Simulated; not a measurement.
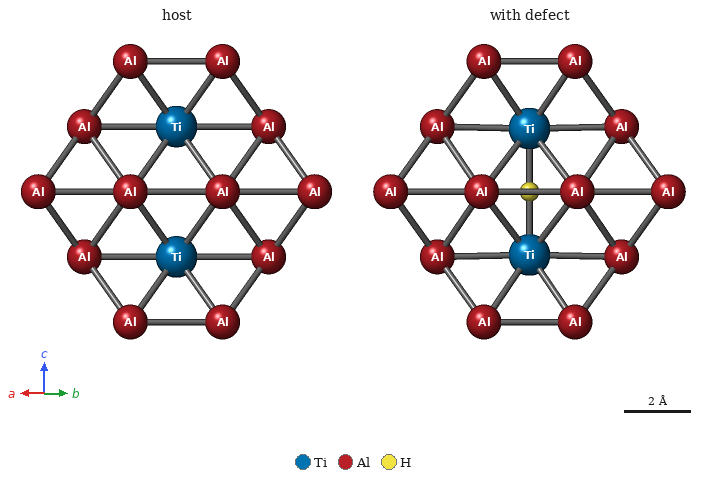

Left: perfect TiAl₃. Right: the same region with one point defect, after relaxing the atoms in a supercell of 16 sites. A ball-and-stick model of the atoms within 4.6 Å of one point, in a slice 3.4 Å thick across the line of sight, seen along [110].

Level of theory: DFT PBE, scalar-relativistic, plane waves, PAW. (plane-wave cutoff 420 eV; k-point mesh 5 × 5 × 5; occupations gaussian; smearing width 0.1 eV; no spin polarisation) The cell is small and the k-mesh coarse, so the numbers are rough. The axes drawn are those of the host's conventional cell.

Question: Which defect is it?

Answer: An extra hydrogen atom is put between the host's atoms (an interstitial).

The charge state of the cell is 0.

Question: What does the relaxation do around it?

Answer: The H atom starts with 4 Al at 1.99 Å, 2 Ti at 1.99 Å around its place and ends with 2 Ti at 1.93 Å, 4 Al at 2.07 Å. Of the host's atoms, an aluminium atom moves furthest from its site, by 0.08 Å. Relaxing the atoms from the host's sites lowers the energy by 0.10 eV. At a tolerance of 0.02 Å the relaxed supercell has space group I4/mmm.

Wall time of the runs, where recorded: PBE single point (16 atoms), 4.9 s; PBE relaxation (17 atoms), 43 s. They ran on 4 threads of Intel Xeon at 2.7 GHz. This isn't a like-for-like benchmark. The machines were shared with other jobs. The program was a development build.
